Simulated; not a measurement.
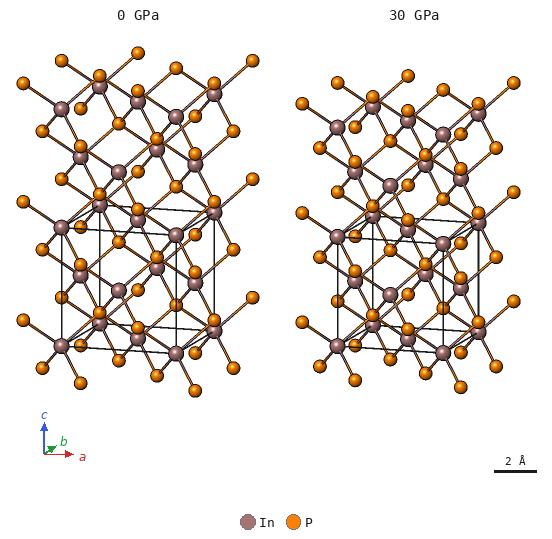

Crystalline InP (set up in F-43m), relaxed (cell and atoms) at several target pressures. The picture shows the first and the last member. A ball-and-stick model of the conventional cell (4 times the calculation's cell), repeated 1 × 1 × 2 with one cell outlined, seen slightly off an axis. Lengths and directions refer to the drawn axes.

Computed with an electronic-structure code: LDA, built-in PAW. Set-up: plane-wave cutoff 420 eV; k-point mesh 8 × 8 × 8; occupations fermi-dirac; smearing width 0.05 eV; no spin polarisation; cell and atoms relaxed; force threshold 0.01 eV/Å.

```csv
pressure (GPa),volume (Å³/atom),a (Å)
0,24.730,5.827
2,?,?
5,23.271,5.710
10,22.174,5.619
20,20.565,5.479
30,19.398,5.374
```

### Estimate the missing row from the others, and compare with the calculation.

Murnaghan's form V = V₀(1 + B′P/B₀)^(−1/B′), with V₀ = 24.730 Å³ from the row at zero pressure, fits the other rows with B₀ = 73.0 GPa and B′ = 4.02 (largest miss 0.007 Å³). At 2 GPa it gives 24.730 × (1 + 4.02 × 2/73.0)^(−1/4.02) = 24.096 Å³ per atom. The calculation gives 24.085 Å³/atom (a = 5.776 Å). The estimate is 0.011 Å³/atom too high. From the first member to the last: In–P 2.523 → 2.327 Å.

The whole series:

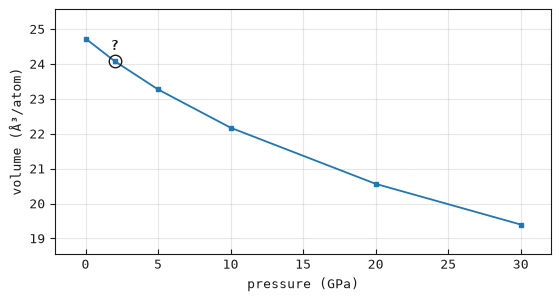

Whether another phase lies lower wasn't checked.

Cost: 6 timed runs behind this (LDA cell relaxation; inputs of 2 atoms) took 4.5 to 7.3 s of wall time each (median 5.9 s), on 2 threads of Arm Neoverse V2. Launch command: `dft run input.yaml --threads 2 --pin off --max-ram 5632MiB --backend cpu --events-out ev --progress --plain --runs-dir out`. The hosts were shared, and the program was a development build.
